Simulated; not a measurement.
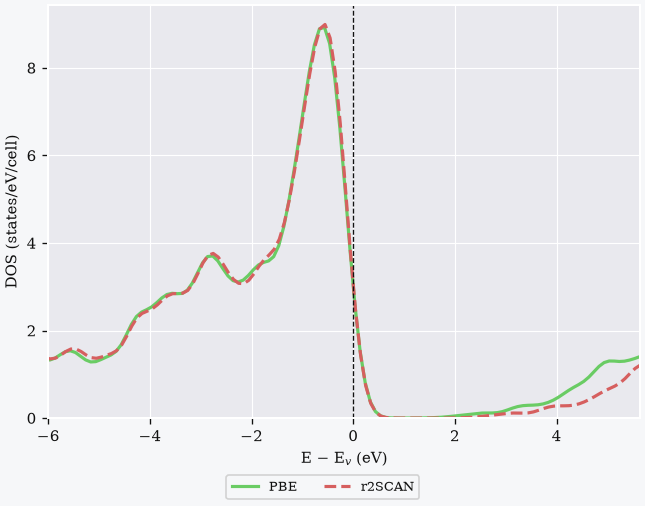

Total densities of states of SnO2, space group I4_1/amd (No. 141), 6 atoms in the primitive cell (a = 4.000 Å, c = 10.247 Å (tetragonal axes)), by two methods on the same cell. The DOS curves are built from the levels of the k mesh with Gaussians 0.55 eV wide, which also blur the band edges; ripples of that width can come from the mesh. Each is counted from its own valence-band top.

> What changes from one method to the other?

PBE gives a gap of 1.65 eV and r2SCAN gives a gap of 2.27 eV.

Settings. PBE: built-in PAW, no spin polarisation, no spin-orbit coupling, 9×9×9 k mesh, 420 eV cutoff, Fermi-Dirac smearing of 0.05 eV. r2SCAN: built-in PAW, no spin polarisation, no spin-orbit coupling, 9×9×9 k mesh, 500 eV cutoff, Fermi-Dirac smearing of 0.05 eV.

Gaps are the smallest over all k points computed. The cell is at 6 GPa in PBE and −1 GPa in r2SCAN. LDA, GGA and most meta-GGA functionals understate gaps. The usual form of SnO2 is rutile. r2SCAN: the PAW data sets were made with another functional.

Wall times with 6 atoms in the input: PBE band structure, 12 s on 2 threads of Arm Neoverse V2; r2SCAN band structure, 38 s on one thread of Intel Xeon at 2.3 GHz. The times give a sense of scale, and aren't a controlled comparison. The hosts were shared, so the times are rough. The program was a development build.
